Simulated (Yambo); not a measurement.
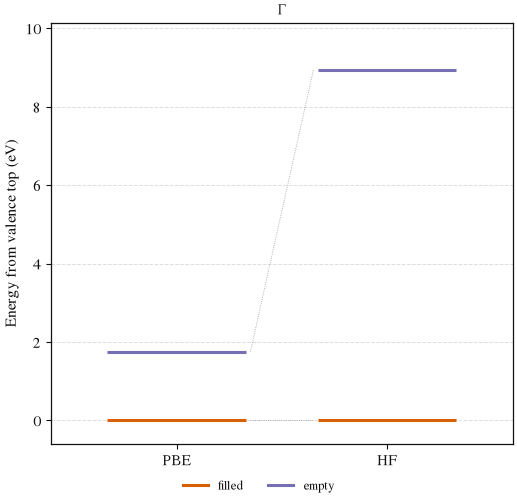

Levels at Γ in PBE and in HF, each set counted from its own valence top. Only the states that were corrected are drawn, so degenerate partners can be missing.

System: zincblende GaN, space group F-43m, 2 atoms in the primitive cell; cubic a = 4.507 Å. Starting point: PBE, PseudoDojo 0.4.1 SR PBE standard, no spin polarisation, no spin-orbit coupling, 4×4×4 k mesh, 1143 eV cutoff, fixed occupations (Yambo). Many-body step: HF with cutoff of exchange and Vxc 84 Ry.

By how much does the gap open?

Answer. Over the k points that were corrected, the smallest gap goes from 1.76 eV in PBE (direct at Γ) to 8.95 eV in HF (direct at Γ), a change of +7.19 eV (+409 %).

| k point | PBE direct gap (eV) | HF direct gap (eV) |
| --- | --- | --- |
| Γ | 1.76 | 8.95 |

Hartree-Fock has no screening and overstates gaps by far. The k mesh is coarse (spacing up to 0.60 Å⁻¹), so the values aren't converged. The potentials hold a filled d shell without the s and p states of that shell, which can shift GW and Hartree-Fock gaps by tenths of an eV. The usual form of GaN is wurtzite.

Timing: the Yambo run behind this (2 atoms in its input) took 0.55 s of wall time on one thread of Arm Neoverse V1. The host was shared with other jobs. The ground-state run before it isn't counted.
